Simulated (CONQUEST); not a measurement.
## TiSe₂: 7 runs along one coordinate

System: TiSe₂ (P-3m1, 6 atoms in the cell).
Method: Kohn-Sham DFT of a periodic cell, PBEsol, PseudoDojo NC PBEsol, no spin polarisation (CONQUEST 1.3).

The 7 runs differ only in the geometry, by an even scaling of the cell at fixed fractional positions. The structure derives from an entry of the Crystallography Open Database.

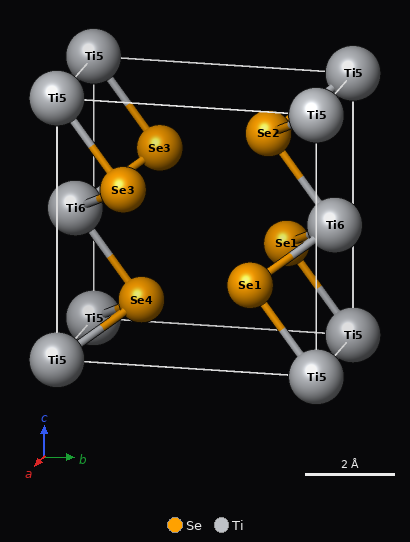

Figure 1. The structure of run 4 (ball-and-stick view of the cell of the calculation, seen slightly off an axis; atoms are numbered from 1 in the order of the input).

### Input of run 4
```
IO.Title TiSe2
IO.Coordinates coords.dat
IO.FractionalAtomicCoords T
IO.Iprint 2
IO.Iprint_init 1
General.NumberOfSpecies 2
General.PseudopotentialType hamann
AtomMove.TypeOfRun static
AtomMove.FullStress T
Grid.PointsAlongX 40
Grid.PointsAlongY 64
Grid.PointsAlongZ 64
DM.SolutionMethod diagon
Diag.MPMesh T
Diag.GammaCentred T
Diag.MPMeshX 8
Diag.MPMeshY 5
Diag.MPMeshZ 5
Diag.kT 0.00183747
minE.SCTolerance 1e-6
SC.MaxIters 100
IO.AtomChargeOutput T
%block ChemicalSpeciesLabel
1 78.960 Se
2 47.880 Ti
%endblock
```

Command:
```bash
OMP_NUM_THREADS=1 Conquest
```

Lattice vectors (Å) and fractional positions of run 4:
```
   3.536000    0.000000    0.000000
   0.000000    6.004000    0.000000
   0.000000    0.000000    6.124532
Se  0.000000  0.744800  0.333333
Se  0.500000  0.744800  0.833333
Se  0.000000  0.255200  0.666667
Se  0.500000  0.255200  0.166667
Ti  0.000000  0.000000  0.000000
Ti  0.500000  0.000000  0.500000
```

Run 5 has the same physical settings and fractional positions; its lattice vectors (Å) are:
```
   3.559418    0.000000    0.000000
   0.000000    6.043763    0.000000
   0.000000    0.000000    6.165093
```

### Results, with one run withheld

| run | volume per atom (Å³) | free energy per atom, from the lowest run given (meV) | pressure (GPa) |
| --- | --- | --- | --- |
| 1 | 20.371 | 14.38 | 4.88 |
| 2 | 20.804 | 4.36 | 2.59 |
| 3 | 21.237 | 0.00 | 0.62 |
| 4 | 21.671 | 0.83 | −1.17 |
| 5 | 22.104 | ? | ? |
| 6 | 22.538 | 16.05 | −4.25 |
| 7 | 22.971 | 29.41 | −5.60 |

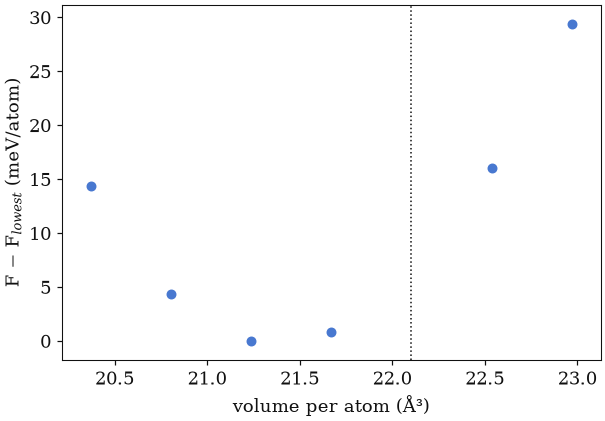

Figure 2. Free energy per atom of the runs given; the dotted line marks run 5.

Estimate the energy of run 5 from the others.

A cubic polynomial in V^(−2/3) (the Birch–Murnaghan form), fitted to the 6 runs given, misses them by at most 0.03 meV per atom. With x = V^(−2/3) − 0.12907 Å⁻², it reads F = 0.2034 − 1220.8 x + 8.0784e+05 x² + 8.8657e+05 x³ (meV per atom). At run 5 it gives 6.34 meV per atom, and the run itself gives 6.37. The slope of the fit gives a pressure −dF/dV of −2.83 GPa there, and the run prints −2.87 GPa. The fit has its minimum at 21.378 Å³ per atom, where V d²F/dV² gives 90.9 GPa. Cell shape and fractional positions are held, so this is the stiffness under even scaling; the relaxed bulk modulus wasn't computed and can be far lower in a crystal of layers, chains or molecules like this one.

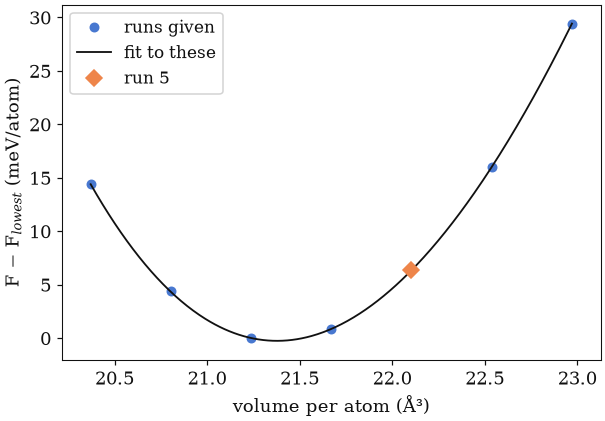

Figure 3. The fit and the withheld run.

### Some lines of the output (run 5)
```
[...]
          DFT Total Energy                 :      -603.075552727772333 Ha
          Free Energy (E-TS)               :      -603.229746158272974 Ha
          DFT Total Energy                 :      -603.215625790337072 Ha
          Free Energy (E-TS)               :      -603.227855758037435 Ha
          DFT Total Energy                 :      -603.227099692405773 Ha
          Free Energy (E-TS)               :      -603.227827132463290 Ha
          DFT Total Energy                 :      -603.227290949525354 Ha
          Free Energy (E-TS)               :      -603.227825830591655 Ha
          DFT Total Energy                 :      -603.227298677368594 Ha
          Free Energy (E-TS)               :      -603.227825814366383 Ha
          DFT Total Energy                 :      -603.227298902529924 Ha
      | Free Energy as E-TS      =      -603.227825814366383 Ha
      |* DFT total energy        =      -603.227298902529924 Ha
    force: Average pressure:     -2.87313402 GPa
```

Notes: With a small basis of atomic orbitals these values can differ much from converged plane-wave results.

Run times: 7 timed runs behind this (PBEsol equation of state) needed 2.7 to 2.8 min of wall time each (median 2.8 min), on one thread of Intel Xeon Platinum 8223CL (Skylake/Cascade Lake). The hosts were shared, so the times are rough.
